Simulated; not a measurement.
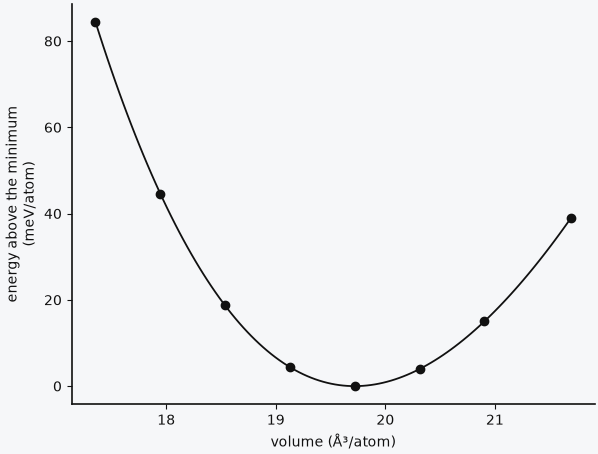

Plotted: energy above the minimum against volume for BaSrO₂, space group P4/mmm (No. 123).

The given structure:
```
CELL_PARAMETERS angstrom
3.82248 0.00000 0.00000
0.00000 3.82248 0.00000
0.00000 0.00000 5.39868
ATOMIC_POSITIONS crystal
Ba 0.50000 0.50000 0.50000
Sr 0.00000 0.00000 0.00000
O 0.50000 0.50000 0.00000
O 0.00000 0.00000 0.50000
```

Method: third-order Birch-Murnaghan fit to density functional energies at scaled volumes of the given relaxed cell, shape and atoms relaxed at each volume (as far as symmetry leaves them free); energies count from the fitted minimum; plane waves with PAW datasets, Γ-centred k mesh. Level: PBE, no spin polarisation.

wave cutoff 420 eV; k mesh 8×8×6; occupations Gaussian; smearing width 0.02 eV.

From this curve and the settings, what does the calculation give for the pressure and gap on the k mesh at the same points?

The pressure falls from 12.86 GPa at volume 17.354 Å³/atom to −5.79 GPa at 21.693 Å³/atom, and changes sign near 19.72 Å³/atom. The gap on the k mesh stays open and runs from 1.806 eV at volume 17.354 Å³/atom to 2.526 eV at 21.693 Å³/atom.

| volume (Å³/atom) | pressure (GPa) | gap on the k mesh (eV) |
| --- | --- | --- |
| 17.354 | 12.86 | 1.806 |
| 17.946 | 8.79 | 1.955 |
| 18.537 | 5.36 | 2.085 |
| 19.129 | 2.46 | 2.197 |
| 19.721 | 0.00 | 2.294 |
| 20.312 | −2.09 | 2.377 |
| 20.904 | −3.85 | 2.447 |
| 21.693 | −5.79 | 2.526 |

Wall-clock times with 4 atoms in the input, where recorded: PBE fixed-volume relaxation (7 runs), 12 to 16 s each; PBE cell relaxation, 49 s. They ran on one thread of Arm Neoverse V1. Launch command: `dft run input.yaml --threads 1 --pin off --max-ram 2560MiB --backend cpu --events-out ev --progress --plain --runs-dir out`. Each time covers all that its run computed. The hosts were shared, so the times are rough. The program was a development build.
